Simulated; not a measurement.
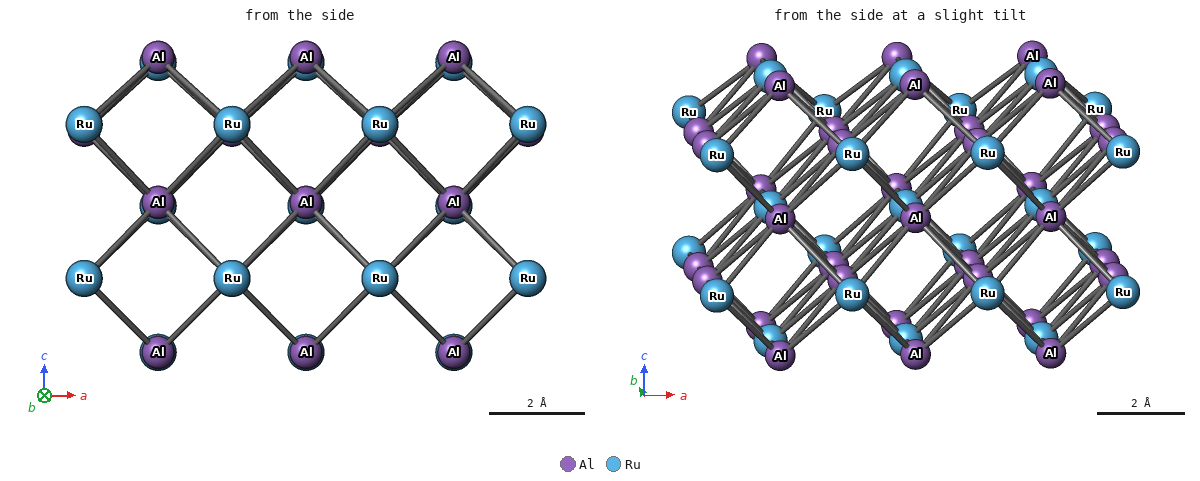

A ball-and-stick picture of a periodic slab, seen from the side and from the side at a slight tilt. The surface normal points up in side views; the vacuum is left out. 3×1 cells are drawn in the plane, with atoms at the edges repeated.

The cell holds 10 Al, 5 Ru. The slab was cut from bulk Al2Ru (I4/mmm).

### Give the termination of both faces.

The top face ends in Al and Ru, the bottom face in Al and Ru. The two faces are alike.

### Estimate the thickness.

About 6 Å from the lowest to the highest atom.

### Give the sequence of planes from the top.

Five planes: Al2Ru / Al2Ru / Al2Ru / Al2Ru / Al2Ru.

### Which lattice plane is parallel to the surface?

(1 0 0).

Calculation details: DFT r2SCAN, scalar-relativistic, plane waves, PAW; 500 eV cutoff, a 9×4×1 grid in reciprocal space, Gaussian smearing of 0.1 eV, no spin polarisation.

### How much energy takes an electron from the Fermi level to the vacuum on each side?

4.27 eV at the top and 4.36 eV at the bottom.

Starting structure: a structure based on an entry of the Materials Project, from which, or from its relaxed cell, a slab was cut. The atoms were relaxed in a fixed cell with DFT r2SCAN, scalar-relativistic, plane waves, PAW, but for six held in place.

Some atoms or directions were held in place while the rest relaxed, and force components of up to 1.5 eV/Å remain.

Cost: a run of the r2SCAN relaxation behind this (15 atoms in its input) took 14 min of wall time on 2 threads of Intel Xeon at 2.5 GHz (Skylake/Cascade Lake), with a peak memory of 2.3 GiB. Launch command: `dft run input.yaml --threads 2 --pin off --max-ram 5120MiB --backend cpu --events-out ev --progress --plain --runs-dir out`. The host was shared with other jobs. The program was a development build.
